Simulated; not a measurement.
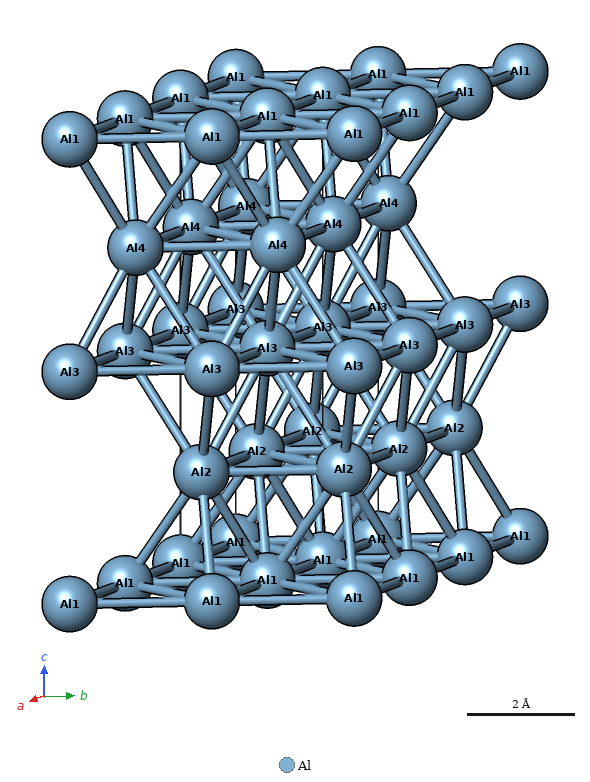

The structure as given in the input (ball-and-stick view of the cell of the calculation, repeated 3 × 2 × 1, seen slightly off an axis; atoms are numbered from 1 in the order of the input).

# Two runs on Al

System: Al (P6₃/mmc, 4 atoms in the cell).
Method of run A: DFT, PBE, dispersion d3bj, plane waves, PAW, no spin polarisation (unnamed code).

The structure derives from a Materials Project entry. Text and figures count atoms from 1; the logs count them from 0 in places.

Input, run A:
```yaml
crystal:
  lattice:
    - [2.6973568674, 0.0, 0.0]
    - [-1.3486784337, 2.3359795703, 0.0]
    - [0.0, 0.0, 8.8562652028]
  atoms:
    - { symbol: Al, position: [0.0, 0.0, 0.0] }
    - { symbol: Al, position: [0.3333333333, 0.6666666667, 0.25] }
    - { symbol: Al, position: [0.0, 0.0, 0.5] }
    - { symbol: Al, position: [0.6666666667, 0.3333333333, 0.75] }
kpoints:
  mp_grid: { grid: [18, 18, 6] }
hamiltonian:
  xc: pbe
  dispersion: d3bj
  pseudopotentials: { kind: paw, source: jth }
scf:
  occupations: { method: gaussian, width: 0.1 }
output:
  forces: true
  eigenvalues: true
  stress: true
```

Launched with:
```bash
dft run input.yaml --threads 1 --pin off --max-ram 2560MiB --backend cpu --events-out ev --progress --plain --runs-dir out
```

Hardware: 1 thread of Intel Xeon (Sapphire Rapids), 10 GiB of memory available, shared host.

Output, shortened to warnings, some set-up lines, iterations and results (run A):
```
Warning: [file] the checks of this Al dataset prove no rule for summing its radial tables, as where they were carried onto another mesh than they were made on, and Gregory's rule is taken, under which a leading mesh point left out moves its sums only by what lay on the interval it spanned. That does not make them correct, and they differ from Quantum ESPRESSO's on this file; a re-export a …
Basis set: ecut = 570 eV, 1703 PW (Γ), exchange–correlation on 48×48×144 points (8 copies of the dense FFT grid, shifted against one another)
Symmetry: 24 space group operations
k-points: 148 of 1944
Initial density: superposition of atomic densities (chi_scale 0.1, normalization cell)
[...]
SCF iter   1: F=—  HF=-2150.882214 eV  |F-HF|=—  |Δ(HF+E_count)|=         —  Δρ=2.47e-2  dr2=2.97e-1  ethr=3.10e-3  ⟨swp⟩=8.6  Hψ=16131  notcnv=0
SCF iter   2: F=—  HF=-2150.848191 eV  |F-HF|=—  |Δ(HF+E_count)|=   3.40e-2  Δρ=1.57e-2  dr2=1.24e-1  ethr=2.48e-3  ⟨swp⟩=1.0  Hψ=2665  notcnv=0
SCF iter   3: F=—  HF=-2150.815117 eV  |F-HF|=—  |Δ(HF+E_count)|=   3.31e-2  Δρ=6.73e-4  dr2=1.11e-4  ethr=1.04e-3  ⟨swp⟩=1.0  Hψ=1434  notcnv=0  defer=1
SCF iter   4: F=—  HF=-2150.814733 eV  |F-HF|=—  |Δ(HF+E_count)|=   3.84e-4  Δρ=2.28e-4  dr2=8.74e-5  ethr=9.24e-7  ⟨swp⟩=2.1  Hψ=2407  notcnv=0  defer=1
SCF iter   5: F=—  HF=-2150.814725 eV  |F-HF|=—  |Δ(HF+E_count)|=   8.78e-6  Δρ=7.90e-5  dr2=5.78e-6  ethr=7.28e-7  ⟨swp⟩=2.0  Hψ=2089  notcnv=0  defer=1
SCF iter   6: F=—  HF=-2150.814723 eV  |F-HF|=—  |Δ(HF+E_count)|=   1.83e-6  Δρ=2.26e-5  dr2=1.81e-7  ethr=4.82e-8  ⟨swp⟩=2.2  Hψ=2114  notcnv=0  defer=1
SCF iter   7: F=-2150.814723 eV  HF=-2150.814723 eV  |F-HF|=2.47e-9  |Δ(HF+E_count)|=   3.07e-8  Δρ=5.87e-6  dr2=1.41e-8  ethr=8.33e-10  ⟨swp⟩=7.1  Hψ=8498  notcnv=0
SCF 1 converged in 7 iterations: F = -2150.814723 eV  dr2 = 1.41e-8
SCF converged after 7 iterations
Free energy (F): -2150.814723 eV
Harris-Foulkes:  -2150.814723 eV  (|F-HF|=2.47e-9)
Internal energy: -2150.807555 eV  (E = F + TS)
E sigma→0 (E₀):  -2150.811139 eV
Entropy (-TS):   -0.007167 eV (-1.792 meV/atom)
Fermi energy:    9.769687 eV
--- Per-component energies (eV) ---
  E_band       = 58.567477
  E_kinetic    = 100.763057
  E_local      = 28.530771  (includes V_loc(G=0)·N_el)
  E_nonlocal   = 65.888901
  E_hartree    = 0.618732
  E_xc         = -121.435059
  E_vxc        = -126.294114  (∫ρ·V_xc dr)
  E_paw        = -1912.599203  (= ΣΔE_a)
  E_vpaw       = -11.558618  (= ΣTr[D̂ρ^β])
  E_aug_tail   = 0.000024  (compensation charges beyond the density's cutoff)
  E_ewald      = -310.972128
  E_disp       = -1.602651  (pairwise vdW)
  E_smearing   = -0.007167  (= −TS)
  E_closure    = -0.000000  (closes the sum)
  Σ components = -2150.814723   (vs F -2150.814723, Δ=0.00e0)
--- Forces (eV/Å), atoms counted from 1 ---
  atom   1  Al     0.00000000     0.00000000     0.00000000
  atom   2  Al    -0.00000000     0.00000000     0.00000000
  atom   3  Al     0.00000000     0.00000000     0.00000000
  atom   4  Al     0.00000000    -0.00000000     0.00000000
  max |Σ_I F_I| component: 1.64e-31 eV/Å
--- Stress (GPa, compression-positive) ---
       14.414317       0.000000       0.000000
        0.000000      14.414317       0.000000
        0.000000       0.000000      14.405741
  P = ⅓ Tr σ = 14.4115 GPa (144.115 kbar)
```

For run B the input was changed thus:
```diff
-    - [2.6973568674, 0.0, 0.0]
-    - [-1.3486784337, 2.3359795703, 0.0]
-    - [0.0, 0.0, 8.8562652028]
+    - [2.8426491409, 0.0, 0.0]
+    - [-1.4213245704, 2.4618063701, 0.0]
+    - [0.0, 0.0, 9.333305123]
-  pseudopotentials: { kind: paw, source: jth }
+  pseudopotentials: { kind: paw, source: dft }
+  mixing: { algorithm: broyden, beta: 0.3, ndim: 8 }
```

What does this change do to the results?

The total energies belong to different models, so their difference says nothing on which is more stable or more accurate. The pressure goes from 14.41 to −2.39 GPa. The volume per atom goes from 13.95 to 16.33 Å³. The SCF takes 8 iterations against 7. The default cutoff goes from 570 to 900 eV with the change. The plane waves at Γ go from 1703 to 3915. On the same kind of shared host run B took about 9.5 times as long.

Output, shortened to warnings, some set-up lines, iterations and results (run B):
```
Basis set: ecut = 900 eV, 3915 PW (Γ), exchange–correlation on 60×60×192 points (8 copies of the dense FFT grid, shifted against one another)
Symmetry: 24 space group operations
k-points: 148 of 1944
Initial density: superposition of atomic densities (chi_scale 0.1, normalization cell)
[...]
SCF iter   1: F=—  HF=-9725.693956 eV  |F-HF|=—  |Δ(HF+E_count)|=         —  Δρ=2.20e-2  dr2=3.19e-1  ethr=3.10e-3  ⟨swp⟩=7.6  Hψ=19771  notcnv=0
SCF iter   2: F=—  HF=-9725.667699 eV  |F-HF|=—  |Δ(HF+E_count)|=   2.63e-2  Δρ=1.79e-2  dr2=2.12e-1  ethr=7.26e-4  ⟨swp⟩=1.4  Hψ=5254  notcnv=0  defer=6  κ⁻¹=1.0e0(r=1)
SCF iter   3: F=—  HF=-9725.599485 eV  |F-HF|=—  |Δ(HF+E_count)|=   6.82e-2  Δρ=2.70e-3  dr2=7.00e-4  ethr=4.82e-4  ⟨swp⟩=3.2  Hψ=7191  notcnv=0  defer=6  κ⁻¹=5.9e-5(r=2)
SCF iter   4: F=—  HF=-9725.598850 eV  |F-HF|=—  |Δ(HF+E_count)|=   6.36e-4  Δρ=8.89e-4  dr2=1.30e-4  ethr=1.59e-6  ⟨swp⟩=2.0  Hψ=7109  notcnv=0  defer=6  κ⁻¹=2.6e-5(r=3)
SCF iter   5: F=—  HF=-9725.598800 eV  |F-HF|=—  |Δ(HF+E_count)|=   5.00e-5  Δρ=3.93e-4  dr2=4.24e-5  ethr=2.96e-7  ⟨swp⟩=2.0  Hψ=6560  notcnv=0  defer=6  κ⁻¹=1.3e-5(r=4)
SCF iter   6: F=—  HF=-9725.598684 eV  |F-HF|=—  |Δ(HF+E_count)|=   1.16e-4  Δρ=6.05e-5  dr2=1.66e-6  ethr=9.64e-8  ⟨swp⟩=2.0  Hψ=4789  notcnv=0  defer=19  κ⁻¹=3.3e-8(r=5)
SCF iter   7: F=—  HF=-9725.598684 eV  |F-HF|=—  |Δ(HF+E_count)|=   4.47e-7  Δρ=4.77e-5  dr2=1.08e-6  ethr=3.78e-9  ⟨swp⟩=1.0  Hψ=3882  notcnv=0  defer=19  κ⁻¹=3.3e-8(r=6)
SCF iter   8: F=-9725.598683 eV  HF=-9725.598683 eV  |F-HF|=8.51e-8  |Δ(HF+E_count)|=   5.83e-7  Δρ=9.40e-6  dr2=1.88e-8  ethr=2.27e-10  ⟨swp⟩=7.8  Hψ=19423  notcnv=0
SCF 1 converged in 8 iterations: F = -9725.598683 eV  dr2 = 1.88e-8
SCF converged after 8 iterations
Stability not checked: this state was not tested for a lower state beside it, because the mixer in use, unlike msr1, does not test its closes by its own steps (another_mixer; see scf.mixing.algorithm and scf.lower_state_search)
Free energy (F): -9725.598683 eV
Harris-Foulkes:  -9725.598683 eV  (|F-HF|=8.51e-8)
Internal energy: -9725.591399 eV  (E = F + TS)
E sigma→0 (E₀):  -9725.595041 eV
Entropy (-TS):   -0.007284 eV (-1.821 meV/atom)
Fermi energy:    10.144854 eV
--- Per-component energies (eV) ---
  E_band       = -1991.230034
  E_kinetic    = 1003.755790
  E_local      = -9317.884940  (includes V_loc(G=0)·N_el)
  E_nonlocal   = 1359.569799
  E_hartree    = 2762.351574
  E_xc         = -278.876339
  E_vxc        = -360.589492  (∫ρ·V_xc dr)
  E_paw        = -1285.989515  (= ΣΔE_a)
  E_vpaw       = -200.778528  (= ΣTr[D̂ρ^β])
  E_aug_tail   = 0.000239  (compensation charges beyond the density's cutoff)
  E_ewald      = -3967.157797
  E_disp       = -1.360211  (pairwise vdW)
  E_smearing   = -0.007284  (= −TS)
  E_closure    = 0.000000  (closes the sum)
  Σ components = -9725.598683   (vs F -9725.598683, Δ=0.00e0)
--- Forces (eV/Å), atoms counted from 1 ---
  atom   1  Al    -0.00000000     0.00000000    -0.00000000
  atom   2  Al    -0.00000000     0.00000000     0.00000000
  atom   3  Al     0.00000000    -0.00000000     0.00000000
  atom   4  Al     0.00000000    -0.00000000     0.00000000
  max |Σ_I F_I| component: 2.78e-17 eV/Å
--- Stress (GPa, compression-positive) ---
       -2.433219       0.000000       0.000000
        0.000000      -2.433219       0.000000
        0.000000       0.000000      -2.299709
  P = ⅓ Tr σ = -2.3887 GPa (-23.887 kbar)
```

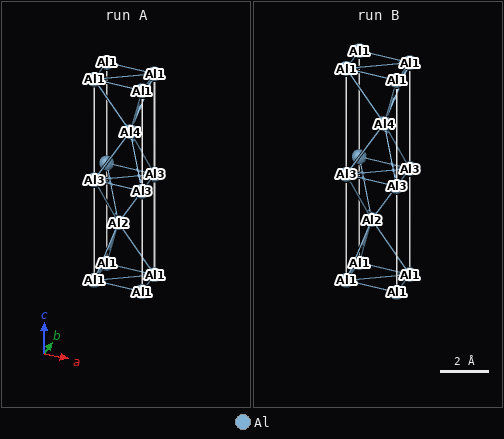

The two input geometries at one scale (ball-and-stick view of the cell of the calculation, seen slightly off an axis). The atoms keep their places relative to the cell (all moves are under 0.005 Å). Cell: a = b 2.697 → 2.843 Å (+5.4 %), c 8.856 → 9.333 Å (+5.4 %). Volume +17.0 %. Among the contacts that change: Al1–Al2 2.707 → 2.853 Å, Al1–Al1 2.697 → 2.843 Å.

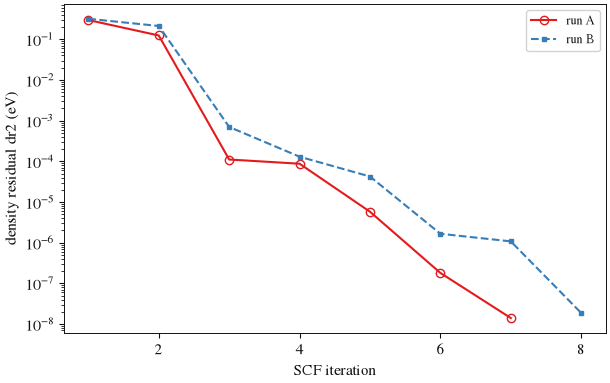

Convergence of the two runs: density residual dr2 against the SCF iteration. Run A takes 7 iterations in all, and run B takes 8.

The two runs side by side:

```csv
quantity,run A,run B
outcome,converged,converged
free energy per atom (eV),−537.7037,−2431.3997
"energy per atom, smearing taken to zero (eV)",−537.7028,−2431.3988
gap on the mesh (eV),0.00,0.00
pressure (GPa),14.41,−2.39
volume per atom (Å³),13.95,16.33
largest force (eV/Å),0.000,0.000
SCF iterations,7,8
irreducible k-points,148,148
plane waves at Γ,1703,3915
wall time (shared host),4.3 s,41 s
```

For run A: The cell is under a pressure of 14.4 GPa at this level, so it is not at its equilibrium volume.
